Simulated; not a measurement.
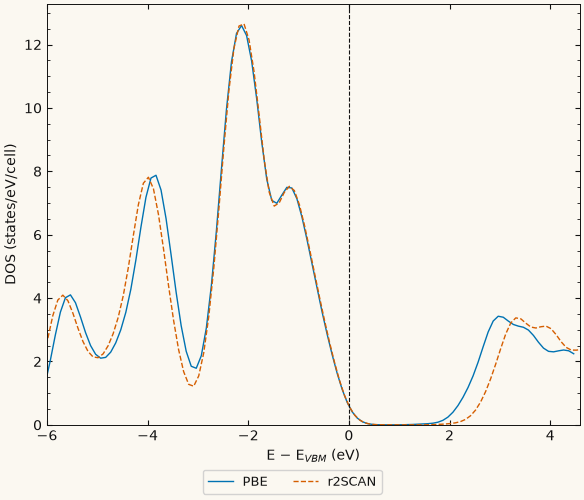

Total densities of states of CuI, space group Pmmn (No. 59), 4 atoms in the cell, relaxed with r2SCAN+rVV10, then under −2.83 % uniaxial y strain (a = 4.06 Å, b = 3.94 Å, c = 6.35 Å, α = 90.00°, β = 90.00°, γ = 90.00°), by two methods on the same cell. The DOS curves are built from the levels of the k mesh with Gaussians 0.55 eV wide, which also blur the band edges; ripples of that width can come from the mesh. Each is counted from its own valence-band top.

Question: What changes from one method to the other?

Answer: PBE gives a gap of 1.53 eV and r2SCAN gives a gap of 2.03 eV.

Settings. PBE: built-in PAW set, no spin polarisation, no spin-orbit coupling, 6×6×4 k mesh, 420 eV cutoff, Fermi-Dirac smearing of 0.02 eV. r2SCAN: built-in PAW set, no spin polarisation, no spin-orbit coupling, 6×6×4 k mesh, 500 eV cutoff, fixed occupations.

Gaps are the smallest over all k points computed. Spin-orbit coupling is left out, which matters for I. LDA, GGA and most meta-GGA functionals understate gaps. The usual form of CuI is zincblende. r2SCAN: the PAW data sets were made with another functional.

Wall time of the runs with 4 atoms in the input: PBE single point, 4 s; r2SCAN single point, 8.3 s. They ran on 4 threads of Intel Xeon Platinum 8259CL (Skylake/Cascade Lake). Each time covers all that its run computed. The hosts were shared with other jobs. The program was a development build.
